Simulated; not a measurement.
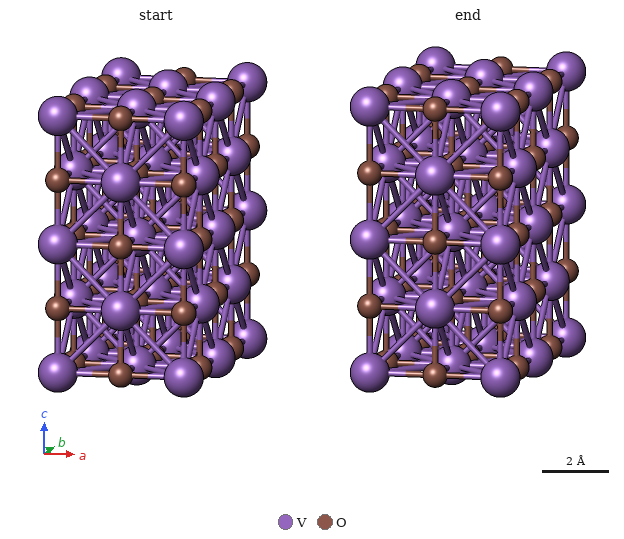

The structure of crystalline VO (set up in Fm-3m) (coarse preliminary run) before (left) and after (right) a relaxation, at one scale.

The picture is a ball-and-stick view of the conventional cell (4 times the calculation's cell), repeated 1 × 2 × 2 with one cell outlined, seen slightly off an axis. Lengths and directions refer to the drawn axes.

Case: the second end member.

These are results of DFT PBEsol, scalar-relativistic, plane waves, PAW, not measurements. Set-up: plane-wave cutoff 420 eV; k-point mesh 8 × 8 × 8; occupations gaussian; smearing width 0.1 eV; no spin polarisation; cell and atoms relaxed; force threshold 0.05 eV/Å; at most 80 steps.

Question: What changed between the two?

Answer: No atom moves by more than 0.005 Å relative to the cell. Cell: a = b = c 3.979 → 4.125 Å (+3.7 %). Volume +11.4 %. Among the contacts that change: V–V 2.814 → 2.917 Å, O–V 1.990 → 2.063 Å. The space group stays Fm-3m (No. 225). The energy falls by 96.7 meV per atom in 4 accepted moves (6 points after the start). All forces vanish by symmetry, so only the cell relaxes. Pressure: 37.88 GPa at the start and 0.10 GPa at the end. At 2 points the geometry stayed and the basis and grid were re-selected for the new cell (energy shift of 7.6 meV per atom at most each time).

The PBEsol cell relaxation behind this (2 atoms in its input) took 3 s on 2 threads of Arm Neoverse V1, with a peak memory of 0.28 GiB. Command: `dft run input.yaml --threads 2 --pin off --max-ram 5120MiB --backend cpu --events-out ev --progress --plain --runs-dir out`. The host was shared, and the program was a development build.
